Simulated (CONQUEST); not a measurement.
## Energy of SiC along an even scaling of the cell

System: SiC (F-43m, 4 atoms in the cell).
Method: Kohn-Sham DFT of a periodic cell, PBE, PseudoDojo NC PBE, no spin polarisation (CONQUEST 1.3).

The 7 runs differ only in the geometry, by an even scaling of the cell at fixed fractional positions. The structure derives from an entry of the Crystallography Open Database.

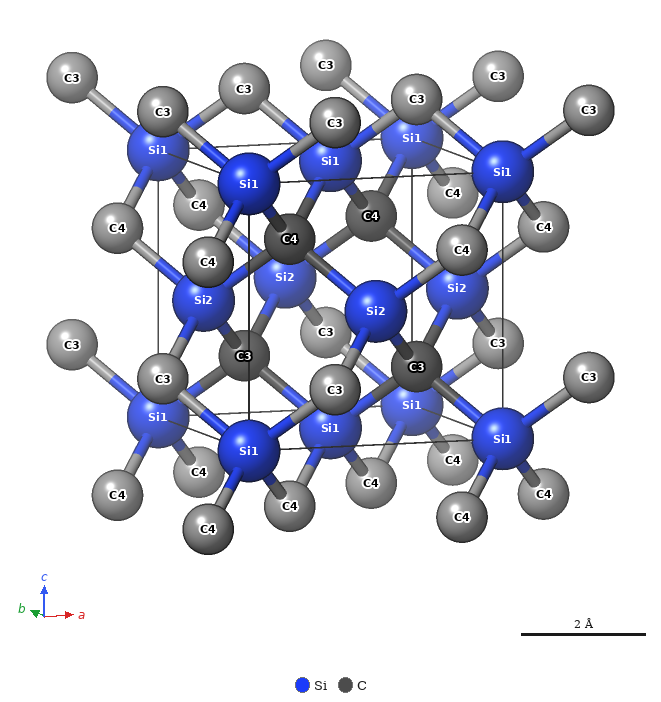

Figure 1. The structure of run 4 (ball-and-stick view of the cell 2 times as large as that of the calculation, set on its symmetry axes, seen slightly off an axis; neighbours outside the cell are drawn fainter; atoms are numbered from 1 in the order of the input).

### Input of run 4
```
IO.Title SiC
IO.Coordinates coords.dat
IO.FractionalAtomicCoords T
IO.Iprint 2
IO.Iprint_init 1
General.NumberOfSpecies 2
General.PseudopotentialType hamann
AtomMove.TypeOfRun static
AtomMove.FullStress T
Grid.PointsAlongX 32
Grid.PointsAlongY 32
Grid.PointsAlongZ 48
DM.SolutionMethod diagon
Diag.MPMesh T
Diag.GammaCentred T
Diag.MPMeshX 9
Diag.MPMeshY 9
Diag.MPMeshZ 6
Diag.kT 0.00183747
minE.SCTolerance 1e-6
SC.MaxIters 100
IO.AtomChargeOutput T
%block ChemicalSpeciesLabel
1 28.090 Si
2 12.010 C
%endblock
```

Command:
```bash
Conquest
```

Lattice vectors (Å) and fractional positions of run 4:
```
   3.081571    0.000000    0.000000
   0.000000    3.081571    0.000000
   0.000000    0.000000    4.358000
Si  0.000000  0.000000  0.000000
Si  0.500000  0.500000  0.500000
C   0.000000  0.500000  0.250000
C   0.500000  0.000000  0.750000
```

Run 2 has the same physical settings and fractional positions; its lattice vectors (Å) are:
```
   3.039923    0.000000    0.000000
   0.000000    3.039923    0.000000
   0.000000    0.000000    4.299101
```

### Results, with one run withheld

```csv
run,volume per atom (Å³),"free energy per atom, from the lowest run given (meV)",pressure (GPa),gap on the mesh (eV)
1,9.725,56.66,21.60,1.26
2,9.932,?,?,?
3,10.139,15.19,10.77,1.30
4,10.346,4.62,5.84,1.32
5,10.553,0.00,1.63,1.33
6,10.760,0.20,−2.13,1.35
7,10.967,5.33,−5.67,1.37
```

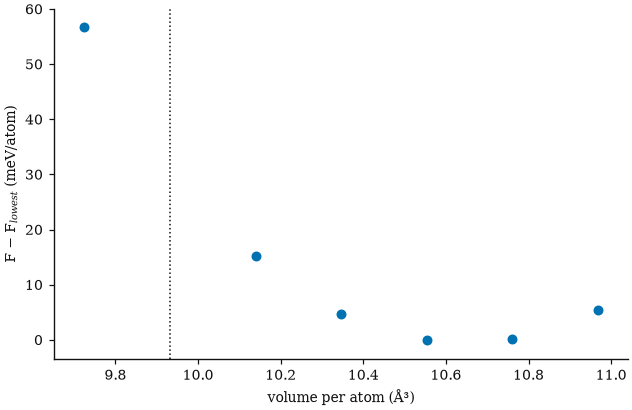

Figure 2. Free energy per atom of the runs given; the dotted line marks run 2.

Estimate the energy of run 2 from the others.

A cubic polynomial in V^(−2/3) (the Birch–Murnaghan form), fitted to the 6 runs given, misses them by at most 0.11 meV per atom. With x = V^(−2/3) − 0.20986 Å⁻², it reads F = 2.8265 + 2157.3 x + 3.4911e+05 x² + 8.01e+05 x³ (meV per atom). At run 2 it gives 32.27 meV per atom, and the run itself gives 32.38. The slope of the fit gives a pressure −dF/dV of 15.93 GPa there, and the run prints 16.00 GPa. The two needn't agree exactly: the fit is approximate, and the printed stress carries an error of its own. The fit has its minimum at 10.638 Å³ per atom, where V d²F/dV² gives 195 GPa: the bulk modulus at this level, since symmetry fixes the shape and the positions. The gap on the mesh goes, without turning, from 1.26 eV in run 1 to 1.37 eV in run 7; run 2 has 1.28 eV. These are gaps of this functional on this mesh, which can miss the band edges; they aren't the measured gap.

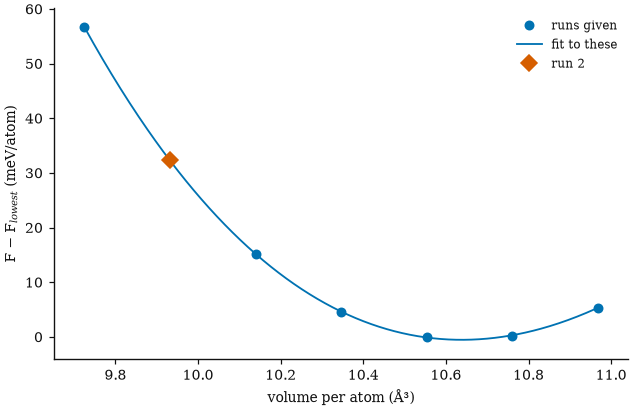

Figure 3. The fit and the withheld run.

### Some lines of the output (run 2)
```
[...]
          DFT Total Energy                 :       -20.504708881177276 Ha
          Free Energy (E-TS)               :       -20.509238998538891 Ha
          DFT Total Energy                 :       -20.509101115198895 Ha
          Free Energy (E-TS)               :       -20.509133630611831 Ha
          DFT Total Energy                 :       -20.509128706497449 Ha
          Free Energy (E-TS)               :       -20.509130791796288 Ha
          DFT Total Energy                 :       -20.509130252256234 Ha
          Free Energy (E-TS)               :       -20.509130564030727 Ha
          DFT Total Energy                 :       -20.509130539812489 Ha
          Free Energy (E-TS)               :       -20.509130563164160 Ha
          DFT Total Energy                 :       -20.509130541735161 Ha
      | Free Energy as E-TS      =       -20.509130563164160 Ha
      |* DFT total energy        =       -20.509130541735161 Ha
    force: Average pressure:     16.00125376 GPa
```

Notes: With a small basis of atomic orbitals these values can differ much from converged plane-wave results.

Run times: 7 timed runs behind this (PBE equation of state) needed 51 to 60 s of wall time each (median 57 s), on one thread of Intel Xeon 6975P-C (Granite Rapids). The hosts were shared, so the times are rough.
